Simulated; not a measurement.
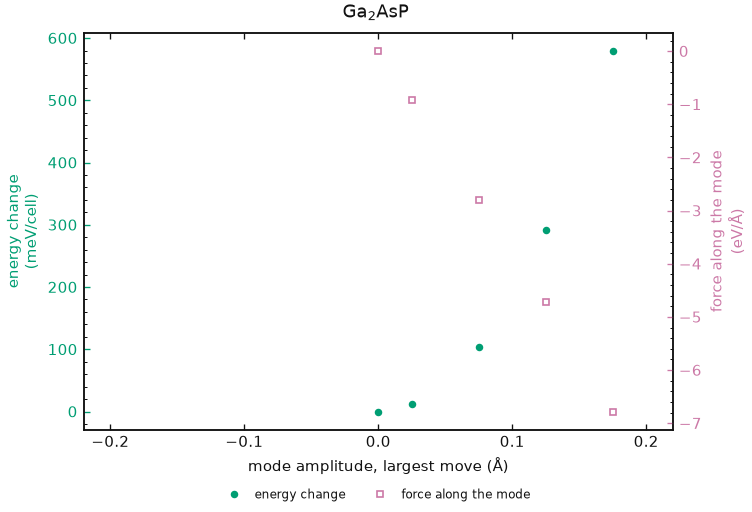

The plot gives the computed energy change and force along the mode against mode amplitude for Ga₂AsP, space group R3m (No. 160).

Starting cell:
```xyz
4
Lattice="1.9651 1.1346 6.4173 -1.9651 1.1346 6.4173 0.0000 -2.2691 6.4173" Properties=species:S:1:pos:R:3 pbc="T T T"
Ga    0.0000    0.0000   19.2047
Ga    0.0000    0.0000    9.6739
P     0.0000    0.0000   12.0328
As    0.0000    0.0000    2.4052
```

Displacement pattern for amplitude 1 (x, y, z for each atom, in the order of the cell):
```tsv
atom	x	y	z
Ga1	-0.02	0.00	0.00
Ga2	1.00	0.00	0.00
P3	0.10	0.00	0.00
As4	-0.96	0.00	0.00
```

Computed with an electronic-structure code: a normal mode of the cell frozen into a crystal at growing amplitude, by plane-wave density functional theory with PAW datasets, free energies less that of the undisturbed cell; scalar-relativistic. Level: PBEsol, no spin polarisation.

| setting | value |
| --- | --- |
| wave cutoff | 420 eV |
| k mesh | 12×12×12 |
| occupations | Gaussian |
| smearing width | 0.05 eV |
| k shift | (0, 0, 0) (mesh steps) |
| start | as given |

The points at mode amplitude −0.15, −0.05, 0.1 and 0.2 follow from computed ones by symmetry.

The points at mode amplitude −0.200 Å, −0.150 Å, −0.100 Å, −0.050 Å, 0.050 Å, 0.100 Å, 0.150 Å and 0.200 Å are left out of the plot. What values does the calculation give there?

```json
{"mode amplitude, largest move (Å)": "-0.200", "energy change (meV/cell)": "762.0", "force along the mode (eV/Å)": "7.9"}
{"mode amplitude, largest move (Å)": "-0.150", "energy change (meV/cell)": "422.6", "force along the mode (eV/Å)": "5.7"}
{"mode amplitude, largest move (Å)": "-0.100", "energy change (meV/cell)": "185.9", "force along the mode (eV/Å)": "3.7"}
{"mode amplitude, largest move (Å)": "-0.050", "energy change (meV/cell)": "46.2", "force along the mode (eV/Å)": "1.9"}
{"mode amplitude, largest move (Å)": "0.050", "energy change (meV/cell)": "46.2", "force along the mode (eV/Å)": "-1.9"}
{"mode amplitude, largest move (Å)": "0.100", "energy change (meV/cell)": "185.9", "force along the mode (eV/Å)": "-3.7"}
{"mode amplitude, largest move (Å)": "0.150", "energy change (meV/cell)": "422.6", "force along the mode (eV/Å)": "-5.7"}
{"mode amplitude, largest move (Å)": "0.200", "energy change (meV/cell)": "762.0", "force along the mode (eV/Å)": "-7.9"}
```

Note: reference crystal is not relaxed.

Time and hardware: 9 of the runs behind this (PBEsol single point; inputs of 4 atoms) took 42 to 49 s of wall time each (median 46 s), on 1 to 2 threads of Intel Xeon 6975P-C (Granite Rapids) or Intel Xeon at 2.7 GHz. Launch command of the longest: `dft run input.yaml --threads 2 --pin off --max-ram 5120MiB --backend cpu --events-out ev --progress --plain --runs-dir out`. The hosts were shared with other jobs. The program was a development build.
